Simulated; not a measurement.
System: MnHg, space group Pm-3m (No. 221).

Structure:
```cif
data_structure
_symmetry_space_group_name_H-M 'P 1'
_symmetry_Int_Tables_number 1
_cell_length_a 3.3150
_cell_length_b 3.3150
_cell_length_c 3.3150
_cell_angle_alpha 90.000
_cell_angle_beta 90.000
_cell_angle_gamma 90.000
_cell_volume 36.43
loop_
_atom_site_label
_atom_site_type_symbol
_atom_site_fract_x
_atom_site_fract_y
_atom_site_fract_z
_atom_site_occupancy
Mn1 Mn 0.50000 0.50000 0.50000 1
Hg1 Hg 0.00000 0.00000 0.00000 1
```

How it was computed, with an electronic-structure code: fixed-spin-moment curve at fixed atoms: the total collinear moment of the cell is held, energies count from the lowest point of the curve, pressure is positive in compression; plane-wave DFT of a periodic cell. Level: PBEsol, collinear spin.

cell charge 0 e; exact exchange fraction 0; potentials PAW default; wave cutoff 420 eV; k mesh 12x12x12; occupation rule Gaussian; occupation width 0.1 eV.

What does the calculation give for the energy above the lowest and pressure against held cell moment? The held cell moment takes the values 0.00, 0.62, 1.25, 1.88, 2.50, 3.12, 3.75, 4.38, 5.00 μB.

The energy above the lowest is 703 meV/atom at held cell moment 0.00 μB and 282 meV/atom at 5.00 μB; the lowest computed point is at held cell moment 3.75 μB (0 meV/atom). The pressure rises from −20.8 GPa at held cell moment 0.00 μB to 4.7 GPa at 5.00 μB, and changes sign near 4.51 μB.

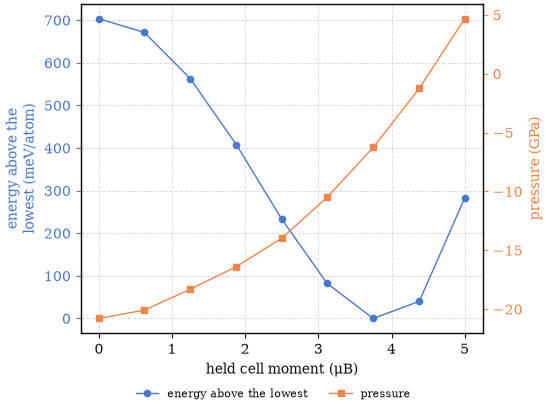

Keep in mind: one run started without moments.

Cost: 9 timed runs behind this (PBEsol single point; inputs of 2 atoms) took 2.4 to 4.5 s of wall time each (median 3.9 s), on one thread of Intel Xeon 6975P-C (Granite Rapids). Launch command: `dft run input.yaml --threads 1 --pin off --max-ram 2560MiB --backend cpu --events-out ev --progress --plain --runs-dir out`. The hosts were shared, so the times are rough. The program was a development build.
